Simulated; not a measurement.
**Geometry relaxation, with input and output: Si$_{4}$C$_{5}$ (part 3 of 3)**

The same run, continued: Si$_{4}$C$_{5}$ (slab, 9 atoms in the cell); DFT r2SCAN, scalar-relativistic, plane waves, PAW, spin-polarised; cutoff 500 eV, 9×9×1 k-mesh, Gaussian smearing of 0.05 eV, collinear spins. The structure derives from an entry of the Crystallography Open Database. The input holds or restrains some coordinates. Forces given for the steps count only the free coordinates. It belongs to a series of runs on one base structure; here: C put at a hollow Si-C site.

Geometry of the input (Å; fractional positions):
```
3.0752  0.0000  0.0000
-1.5376  2.6632  0.0000
0.0000  0.0000  27.1993
C  0.3333  0.6667  0.3125
Si 0.6667  0.3333  0.3356
C  0.6667  0.3333  0.4053
Si 0.3333  0.6667  0.4284
C  0.3333  0.6667  0.4993
Si 0.6667  0.3333  0.5210
C  0.6667  0.3333  0.5931
Si 0.3333  0.6667  0.6138
C  0.0000  0.0000  0.6359
```

```
WARN: The output density's exchange-correlation potential varies sharply where the density is thin. Do not read a vacuum level from v_tot or v_xc, or from such a field of the output density. On a cell that repeats whose density bears no net charge and no dipole along the vacuum's axis use v_es (v_loc + v_h of the components); under efield.dipole_correction with no amplitude use v_es + v_field, which holds any external_charges[].barrier, or the levels of the report's work_function block, which leave it out; under a non-zero efield.amplitude the vacuum is tilted and has no level; on a cell that repeats and bears such a dipole with no correction it is tilted too, and efield.dipole_correction with no amplitude gives each side of its ramp a level where efield: is served; in a cell that repeats whose density bears a net charge (total_charge, or a fill off its count) it is curved and has none; of a slab under crystal.periodic whose density bears no net charge use v_es, which has a level on each side, short of where the two are joined; of another it falls or rises all the way out and has none; of a slab beside external_charges read slab_vacuum_level instead, which it has where they leave it neutral. The grid or the basis barely resolves most such structure, and the values can differ between equally converged runs; as a rule a tighter scf.convergence.dr2_threshold does not remove it. Where the density itself ripples (under the LDA too) a higher basis.ecutwfc lessens it. The files hold the spikes' plane waves up to the density's cutoff. Files: v_tot_of_output_density and the like, and their columns of v_z.tsv (output.write_potential); v_xc_of_output_density and the like, and their columns of v_comp_z.tsv (output.write_potential_components). Measured: with its Gaussian average of σ = 0.25 Å subtracted twice, the exchange-correlation potential is over 0.1 eV at 1425 of the grid points where the equally averaged density (valence and model cores) is under 1e-3 e/Å³, and 0.774 eV at the most among them, at an averaged density of 7.8e-4 e/Å³. The input density's (outcome.potential() and, of a run that writes arrays, v_tot and v_xc) is over 0.1 eV, so measured, at 562 points of its own thin density, 0.773 eV at the most. See output.write_potential in the manual, Limitations
SCF converged after 3 iterations
Stability not checked: this state was not tested for a lower state beside it, because the mixer in use, unlike msr1, does not test its closes by its own steps (another_mixer; see scf.mixing.algorithm and scf.lower_state_search)
Magnetization: 1.0903 μB (18.5451 up, 17.4549 down)
Absolute magnetization: 1.1878 μB (∫|ρ↑−ρ↓|, with the PAW one-centre terms)
Spin contamination: 0.0088 ħ² per cell (⟨S²⟩ above its minimum at these occupations)
Per-site moments (μB) at R_I (Å): [(0.4489751449013274, 0.776707828437887), (-0.00269415465920571, 0.776707828437887), (0.08107042105872006, 0.7767078280642731), (0.004309224246928541, 0.7767078280642731), (0.016761973589618243, 0.778137837202157), (0.0007305437922705246, 0.7761336618479077), (0.05630965115965182, 0.7761336618479077), (0.0008244187634618483, 0.7781457512141786), (0.010041416035615829, 0.7781457512141786)]
Free energy (F): -3809.133186 eV
Harris-Foulkes:  -3809.133186 eV  (|F-HF|=7.15e-9)
Internal energy: -3809.130987 eV  (E = F + TS)
E sigma→0 (E₀):  -3809.132086 eV
Entropy (-TS):   -0.002199 eV (-0.244 meV/atom)
Fermi energy:    0.863632 eV
Dipole field:    D = 0.028444 V/Å  (p = 0.035016 e·Å, saw-weighted, corrected)
Work function:   Φ+ = 4.8960 eV   Φ− = 5.6697 eV
Levels:          The Fermi level and band energies are counted from a zero that moves with the ramp; work functions are not
--- Per-component energies (eV) ---
  E_band       = -209.983153
  E_kinetic    = 618.913889
  E_local      = -22873.248839  (includes V_loc(G=0)·N_el)
  E_nonlocal   = 229.369170
  E_hartree    = 11181.404759
  E_xc         = -447.313063
  E_vxc        = -532.706498  (∫ρ·V_xc dr)
  E_paw        = -2580.076773  (= ΣΔE_a)
  E_vpaw       = -40.764660  (= ΣTr[D̂ρ^β])
  E_aug_tail   = 0.000034  (compensation charges beyond the density's cutoff)
  E_vtau       = 25.992178  (kinetic-family band-sum trace: ∫τ·v_τ [+ j·A + Jᵃ·Aᵃ] dr)
  E_efield     = 0.000498  (sawtooth field / dipole correction)
  E_vefield    = -0.348292  (∫n·V_field dr)
  E_ewald      = 10062.248940
  E_core_change = -0.429601  (= ΣΔE_core)
  E_smearing   = -0.002199  (= −TS)
  E_closure    = 0.000000  (closes the sum)
  Σ components = -3809.133186   (vs F -3809.133186, Δ=0.00e0)
--- Forces (eV/Å), atoms counted from 1 ---
  atom   1  C      0.00000000    -0.00000000     2.57315994
  atom   2  Si    -0.00000000     0.00000000    -2.75953922
  atom   3  C      0.00000000     0.00000000     0.35665374
  atom   4  Si    -0.00000000    -0.00000000    -0.17367338
  atom   5  C     -0.00000000    -0.00000000     0.00225339
  atom   6  Si     0.00000000     0.00000000     0.00039289
  atom   7  C     -0.00000000     0.00000000    -0.00138381
  atom   8  Si     0.00000000     0.00000000     0.00049921
  atom   9  C     -0.00000000    -0.00000000     0.00183519
  max |Σ_I F_I| component: 1.98e-4 eV/Å
--- Band table (eV; the first three rows and the last of 24) ---
  k-point 0 ↑: bands = ["-16.0314", "-15.6233", "-14.5396", "-13.0435", "-10.5824", "-7.2598", "-4.8543", "-2.6051", "-1.1118", "-1.1118", "-0.5939", "-0.5808", "-0.5808", "-0.4324", "-0.4324", "0.3377", "0.3377", "1.0506", "1.0506", "1.5714", "5.8300", "5.8651", "6.4383", "6.7446", "7.0076", "7.4965", "7.4965", "7.5112"]
  k-point 1 ↑: bands = ["-15.8093", "-15.4006", "-14.3269", "-12.8421", "-10.4385", "-7.0927", "-4.7456", "-2.6612", "-2.1767", "-1.7855", "-1.4621", "-1.4275", "-1.0897", "-0.7000", "-0.6635", "-0.3067", "0.1325", "0.6136", "1.3066", "1.7881", "6.1035", "6.1573", "6.6831", "6.9413", "7.0275", "7.3187", "7.7966", "7.9368"]
  k-point 2 ↑: bands = ["-15.1547", "-14.7433", "-13.7059", "-12.2628", "-10.0771", "-6.7010", "-4.9152", "-4.2571", "-3.9102", "-3.2473", "-2.7130", "-2.1721", "-2.0112", "-1.8956", "-1.2204", "-0.7205", "-0.3487", "-0.1238", "1.4780", "1.7517", "5.0749", "5.7560", "6.6782", "6.8367", "7.4075", "7.5446", "7.7779", "8.1836"]
  k-point 11 ↓: bands = ["-11.4970", "-11.4880", "-10.8454", "-10.7931", "-9.3352", "-7.7648", "-7.4959", "-6.9677", "-6.4433", "-6.2272", "-5.2984", "-4.7135", "-3.8893", "-3.4670", "-2.6267", "-2.3389", "-1.7804", "-0.0510", "1.8400", "2.4052", "4.4318", "7.0551", "7.1279", "7.2697", "8.7445", "8.9778", "9.4463", "10.3597"]
--- Relaxed structure (8 steps of the walk, 8 accepted, 0 SCFs on fresh bases) ---
  F+E_penalty+E_count = -3809.13318579 eV   max|allowed force component| = 2.316e-3 eV/Å
  atoms:
    - { symbol: C, position: [0.33333333333333337, 0.6666666666666667, 0.3125084824] }
    - { symbol: Si, position: [0.6666666666666666, 0.33333333333333337, 0.335560999] }
    - { symbol: C, position: [0.6666666666666666, 0.33333333333333337, 0.4053081861] }
    - { symbol: Si, position: [0.33333333333333337, 0.6666666666666667, 0.4283607026] }
    - { symbol: C, position: [0.33333333333333337, 0.6666666666666667, 0.49814691384718707] }
    - { symbol: Si, position: [0.6666666666666666, 0.33333333333333337, 0.5215794019009571] }
    - { symbol: C, position: [0.6666666666666666, 0.33333333333333337, 0.5907554027156875] }
    - { symbol: Si, position: [0.33333333333333337, 0.6666666666666667, 0.6324257147041258] }
    - { symbol: C, position: [1.3096135376573564e-17, -6.255374286542273e-33, 0.6558602903976603] }
--- Löwdin populations: 9 sites ---
  site symbol       q [e]    m [muB]
     0      C      4.7166     0.8876
     1     Si      2.9287    -0.0685
     2      C      5.0252     0.1292
     3     Si      2.8799    -0.0007
     4      C      5.0091     0.0259
     5     Si      2.8929    -0.0033
     6      C      4.6740     0.0940
     7     Si      2.8957    -0.0062
     8      C      4.5388     0.0123
  spilling = 0.012195 (of n_electrons = 36.000000)
```

File populations.tsv
```
# site	symbol	l	j	q_up	q_dn
# orbitals = lowdin
# n_electrons = 36.000000
# spilling = 0.012195
0	C	0_2S	-	0.677462	0.585233
0	C	1_2P	-	2.124637	1.329255
1	Si	0_3S	-	0.438256	0.456240
1	Si	1_3P	-	0.991856	1.042393
2	C	0_2S	-	0.602830	0.583531
2	C	1_2P	-	1.974362	1.864471
3	Si	0_3S	-	0.443252	0.442070
3	Si	1_3P	-	0.996343	0.998212
4	C	0_2S	-	0.593084	0.590911
4	C	1_2P	-	1.924405	1.900697
5	Si	0_3S	-	0.444470	0.444870
5	Si	1_3P	-	1.000357	1.003248
6	C	0_2S	-	0.704765	0.700905
6	C	1_2P	-	1.679281	1.589097
7	Si	0_3S	-	0.413312	0.415658
7	Si	1_3P	-	1.031459	1.035289
8	C	0_2S	-	0.695880	0.694749
8	C	1_2P	-	1.579667	1.568482
```

Trajectory as extended XYZ (Å, eV, eV/Å), 8 frames, from step=1 to step=8
```
9
Lattice="3.0752 0.0000 0.0000 -1.5376 2.6632 0.0000 0.0000 0.0000 27.1993" Properties=species:S:1:pos:R:3:forces:R:3 step=1 energy=-3807.44207
C     0.0000    1.7755    8.5000    0.0000   0.0000   2.6711
Si    1.5376    0.8877    9.1270    0.0000   0.0000  -2.9747
C     1.5376    0.8877   11.0241    0.0000   0.0000   0.6771
Si    0.0000    1.7755   11.6511    0.0000   0.0000  -0.2192
C     0.0000    1.7755   13.5798    0.0000   0.0000  -0.7899
Si    1.5376    0.8877   14.1698    0.0000   0.0000   0.9157
C     1.5376    0.8877   16.1314    0.0000   0.0000  -5.7036
Si    0.0000    1.7755   16.6948    0.0000   0.0000   2.2577
C     0.0000    0.0000   17.2948    0.0000   0.0000   3.1651
9
Lattice="3.0752 0.0000 0.0000 -1.5376 2.6632 0.0000 0.0000 0.0000 27.1993" Properties=species:S:1:pos:R:3:forces:R:3 step=2 energy=-3808.40408
C     0.0000    1.7755    8.5000    0.0000   0.0000   2.6042
Si    1.5376    0.8877    9.1270    0.0000   0.0000  -2.8295
C     1.5376    0.8877   11.0241    0.0000   0.0000   0.4329
Si    0.0000    1.7755   11.6511    0.0000   0.0000  -0.1836
C     0.0000    1.7755   13.5596    0.0000   0.0000  -0.5987
Si    1.5376    0.8877   14.1603    0.0000   0.0000   0.7790
C     1.5376    0.8877   16.0886    0.0000   0.0000  -3.9519
Si    0.0000    1.7755   16.8145    0.0000   0.0000   1.6132
C     0.0000    0.0000   17.4896    0.0000   0.0000   2.1350
9
Lattice="3.0752 0.0000 0.0000 -1.5376 2.6632 0.0000 0.0000 0.0000 27.1993" Properties=species:S:1:pos:R:3:forces:R:3 step=3 energy=-3808.80202
C     0.0000    1.7755    8.5000    0.0000   0.0000   2.4536
Si    1.5376    0.8877    9.1270    0.0000   0.0000  -2.6036
C     1.5376    0.8877   11.0241    0.0000   0.0000   0.1729
Si    0.0000    1.7755   11.6511    0.0000   0.0000  -0.2560
C     0.0000    1.7755   13.5323    0.0000   0.0000  -0.3131
Si    1.5376    0.8877   14.1716    0.0000   0.0000  -3.1910
C     1.5376    0.8877   15.8933    0.0000   0.0000   3.0040
Si    0.0000    1.7755   16.8878    0.0000   0.0000   1.0717
C     0.0000    0.0000   17.6493    0.0000   0.0000  -0.3380
9
Lattice="3.0752 0.0000 0.0000 -1.5376 2.6632 0.0000 0.0000 0.0000 27.1993" Properties=species:S:1:pos:R:3:forces:R:3 step=4 energy=-3809.04489
C     0.0000    1.7755    8.5000    0.0000   0.0000   2.4595
Si    1.5376    0.8877    9.1270    0.0000   0.0000  -2.6033
C     1.5376    0.8877   11.0241    0.0000   0.0000   0.2168
Si    0.0000    1.7755   11.6511    0.0000   0.0000  -0.0889
C     0.0000    1.7755   13.5379    0.0000   0.0000   0.4057
Si    1.5376    0.8877   14.2164    0.0000   0.0000  -1.9438
C     1.5376    0.8877   16.0107    0.0000   0.0000   1.2871
Si    0.0000    1.7755   17.0878    0.0000   0.0000   0.5561
C     0.0000    0.0000   17.7881    0.0000   0.0000  -0.2956
9
Lattice="3.0752 0.0000 0.0000 -1.5376 2.6632 0.0000 0.0000 0.0000 27.1993" Properties=species:S:1:pos:R:3:forces:R:3 step=5 energy=-3809.10274
C     0.0000    1.7755    8.5000    0.0000   0.0000   2.5760
Si    1.5376    0.8877    9.1270    0.0000   0.0000  -2.7746
C     1.5376    0.8877   11.0241    0.0000   0.0000   0.3569
Si    0.0000    1.7755   11.6511    0.0000   0.0000  -0.3292
C     0.0000    1.7755   13.5426    0.0000   0.0000  -0.0869
Si    1.5376    0.8877   14.1687    0.0000   0.0000  -0.0732
C     1.5376    0.8877   16.0306    0.0000   0.0000   0.8407
Si    0.0000    1.7755   17.2478    0.0000   0.0000  -0.6442
C     0.0000    0.0000   17.8285    0.0000   0.0000   0.1337
9
Lattice="3.0752 0.0000 0.0000 -1.5376 2.6632 0.0000 0.0000 0.0000 27.1993" Properties=species:S:1:pos:R:3:forces:R:3 step=6 energy=-3809.12584
C     0.0000    1.7755    8.5000    0.0000   0.0000   2.5742
Si    1.5376    0.8877    9.1270    0.0000   0.0000  -2.7616
C     1.5376    0.8877   11.0241    0.0000   0.0000   0.3534
Si    0.0000    1.7755   11.6511    0.0000   0.0000  -0.1519
C     0.0000    1.7755   13.5520    0.0000   0.0000  -0.1867
Si    1.5376    0.8877   14.1808    0.0000   0.0000   0.0075
C     1.5376    0.8877   16.0554    0.0000   0.0000  -0.1993
Si    0.0000    1.7755   17.1662    0.0000   0.0000   0.0502
C     0.0000    0.0000   17.7913    0.0000   0.0000   0.3151
9
Lattice="3.0752 0.0000 0.0000 -1.5376 2.6632 0.0000 0.0000 0.0000 27.1993" Properties=species:S:1:pos:R:3:forces:R:3 step=7 energy=-3809.13305
C     0.0000    1.7755    8.5000    0.0000   0.0000   2.5740
Si    1.5376    0.8877    9.1270    0.0000   0.0000  -2.7610
C     1.5376    0.8877   11.0241    0.0000   0.0000   0.3565
Si    0.0000    1.7755   11.6511    0.0000   0.0000  -0.1881
C     0.0000    1.7755   13.5484    0.0000   0.0000   0.0158
Si    1.5376    0.8877   14.1854    0.0000   0.0000   0.0423
C     1.5376    0.8877   16.0695    0.0000   0.0000  -0.0214
Si    0.0000    1.7755   17.2019    0.0000   0.0000   0.0231
C     0.0000    0.0000   17.8435    0.0000   0.0000  -0.0437
9
Lattice="3.0752 0.0000 0.0000 -1.5376 2.6632 0.0000 0.0000 0.0000 27.1993" Properties=species:S:1:pos:R:3:forces:R:3 step=8 energy=-3809.13319
C     0.0000    1.7755    8.5000    0.0000   0.0000   2.5731
Si    1.5376    0.8877    9.1270    0.0000   0.0000  -2.7595
C     1.5376    0.8877   11.0241    0.0000   0.0000   0.3567
Si    0.0000    1.7755   11.6511    0.0000   0.0000  -0.1737
C     0.0000    1.7755   13.5492    0.0000   0.0000   0.0023
Si    1.5376    0.8877   14.1866    0.0000   0.0000   0.0004
C     1.5376    0.8877   16.0681    0.0000   0.0000  -0.0014
Si    0.0000    1.7755   17.2015    0.0000   0.0000   0.0005
C     0.0000    0.0000   17.8389    0.0000   0.0000   0.0019
```

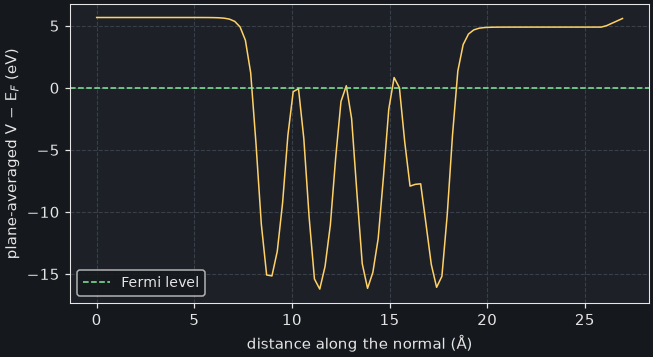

**Figure 1.** Plane average of the electrostatic potential energy of an electron across the cell, from the Fermi level. The vacuum level lies 4.90 eV above the Fermi level on the upper side and 5.67 eV on the lower.

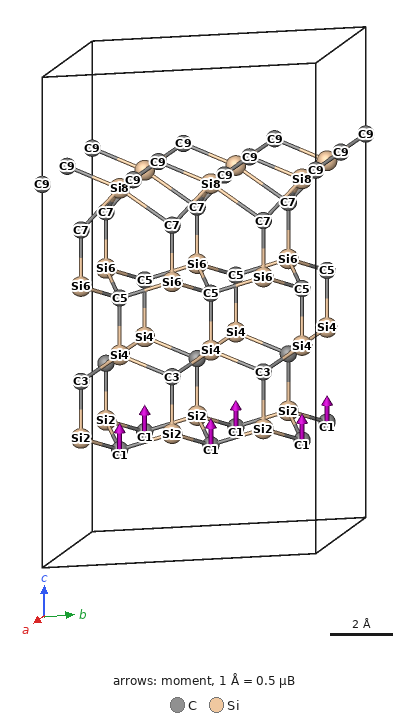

**Figure 2.** Magnetic moments of the sites as pink arrows (ball-and-stick view of the 2 × 3 repeat of the cell, with the vacuum cut short, seen slightly off an axis; atoms are numbered from 1 in the order of the input); small moments hardly show. The run is collinear, so the axis drawn is arbitrary. Site moments: C1 (0.45 μB); C3 (0.08 μB); C7 (0.06 μB). They are counted near the atoms and needn't add up to the moment of the cell.

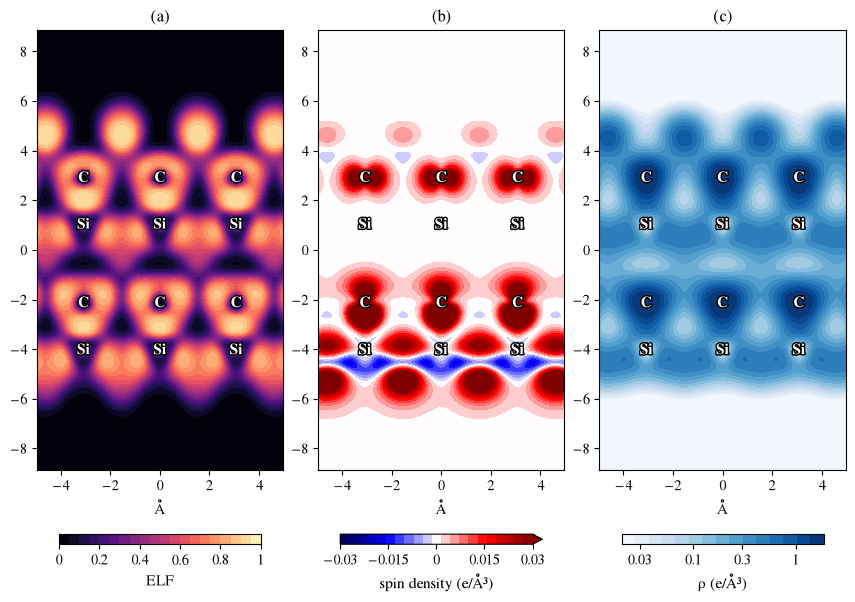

**Figure 3.** (a) ELF; (b) magnetisation density (up minus down); (c) valence charge density (pseudo) on the (100) plane of the calculation cell, a cut from vacuum to vacuum. Atoms in the plane: Si and C. The density dies away to nearly zero in the vacuum. The spin density sits on C: +0.4 μB in one cell of 9 atoms. The cell of the calculation (9 atoms) carries 1.1 μB net. In a PAW calculation such maps are meaningful between the atoms, not at the nuclei.

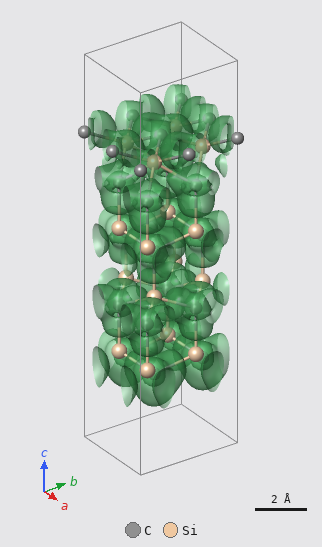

**Figure 4.** Isosurface of the ELF at 0.7 (green), seen slightly off an axis. Only the valence region is drawn (cores and ρ < 0.01 e/Å³ removed). Sticks mark near contacts. Values along the shortest contacts:

Results in brief

- outcome: converged under the restraints of the input
- electrons treated: 36
- free energy: −3809.1332 eV
- work function, top face: 4.90 eV
- work function, bottom face: 5.67 eV
- Fermi energy: 0.864 eV
- gap on the k-point mesh: none (metallic)
- net moment of the cell: 1.09 μB
- integrated absolute moment: 1.19 μB
- final volume: 222.76 Å³
- work function (upper face): 4.90 eV
- largest force (length of the vector) at the end, held atoms and coordinates included: 2.760 eV/Å
- hardware: 2 threads of AMD EPYC (Zen 3), 192 GiB of memory available, shared host
- wall time: 4.1 min (CPU time 8 min)
- peak memory: 1.1 GiB

Notes

The electronic state found may not be the lowest one. The program warns: the exchange-correlation potential is rough where the density is thin.
